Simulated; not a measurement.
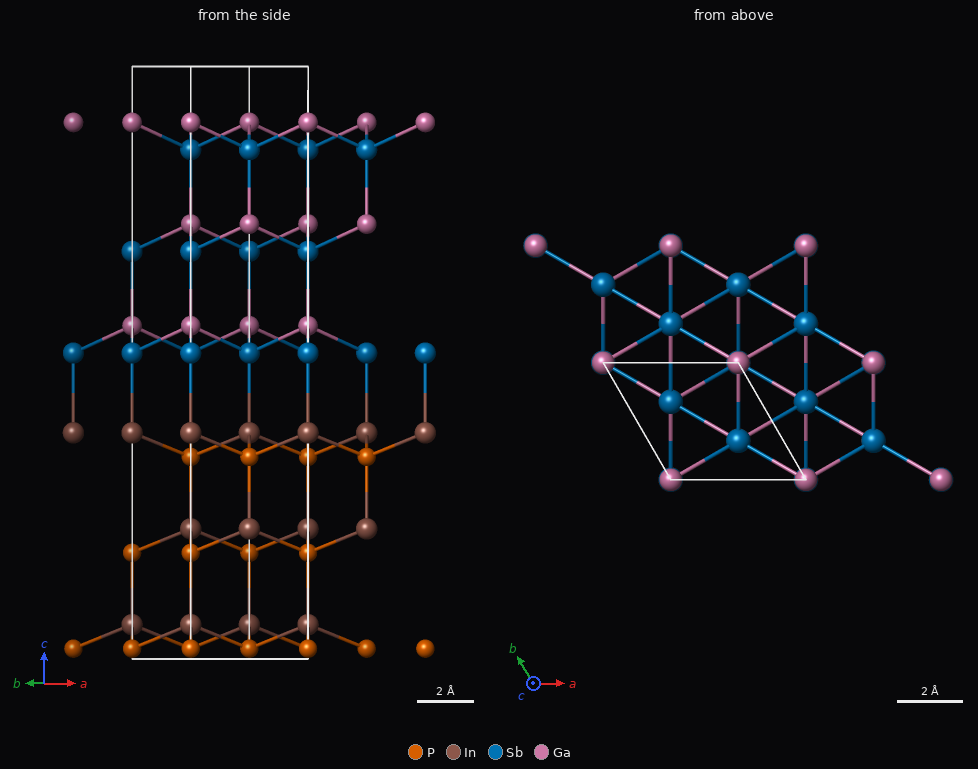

A ball-and-stick picture of a periodic stack of two materials, seen from the side and from above; the box is the simulation cell in a reduced setting, and 2×2 cells are drawn in the plane (a layer on the cell's face shows at both ends).

> Name the layers and the planes on which they meet.

InP (1 1 1) (F-43m, 6 atoms) and GaSb (1 1 1) (F-43m, 6 atoms).

> Give the in-plane cell and the period of the stack.

The in-plane vectors are 4.21 and 4.21 Å long, those of InP, to which GaSb is strained; the stack repeats after 21.3 Å.

The atoms and the stacking vector were relaxed with DFT PBE, scalar-relativistic, plane waves, PAW, the in-plane cell held. The two parents, named as they started, are listed structures, not always the stable forms, and thin layers can change their stacking on relaxation.

Timing: the PBE cell relaxation behind this (12 atoms in its input) took 29 min (wall time) on one thread of Arm Neoverse V1, with a peak memory of 1.2 GiB. The host was shared, so the time is rough. The program was a development build.
